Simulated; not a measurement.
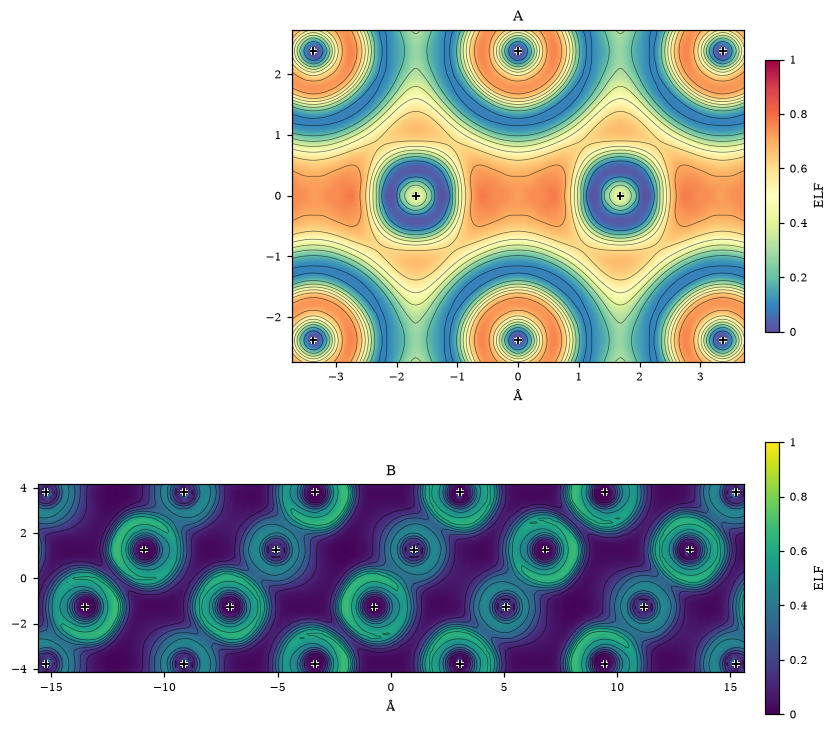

The electron localisation function of 2 systems, each on a plane through atoms (crosses mark nuclei in the plane).

Method: DFT LDA, scalar-relativistic, plane waves, PAW.

System 1: Bi₂Te₃, the (110) plane of the conventional cell. Space group R-3m.

System 2: ScAl, the (110) plane of the conventional cell. Space group Pm-3m; a cell that goes back to a database of computed crystals (as listed there, or changed since), not necessarily the ambient phase; computed pressure about −4 GPa in this cell.

```
Sc Al
1.0
     3.37035    0.00000    0.00000
     0.00000    3.37035    0.00000
     0.00000    0.00000    3.37035
Sc Al
1 1
Direct
  0.50000 0.50000 0.50000
  0.00000 0.00000 0.00000
```

Q: Match each panel to its system.

A: Panel A is system 2, ScAl: the plane holds Sc and Al. Sc–Al (2.92 Å): the ELF peaks at about 0.60 in the valence shell of Al, 1.1 Å from its nucleus, and is about 0.30 at the midpoint. Panel B is system 1, Bi₂Te₃: the plane holds Bi and Te. Bi–Te (3.07 Å): the ELF peaks at about 0.65 in the valence shell of Te, 1.3 Å from its nucleus, and drops to about 0.35 between the two atoms.

Run times: of two timed runs behind this (LDA single point; inputs of 2 to 5 atoms), the shorter took 2.6 s of wall time and the longer 51 s, on one thread of Intel Xeon 6975P-C (Granite Rapids). The hosts were shared with other jobs. The program was a development build.
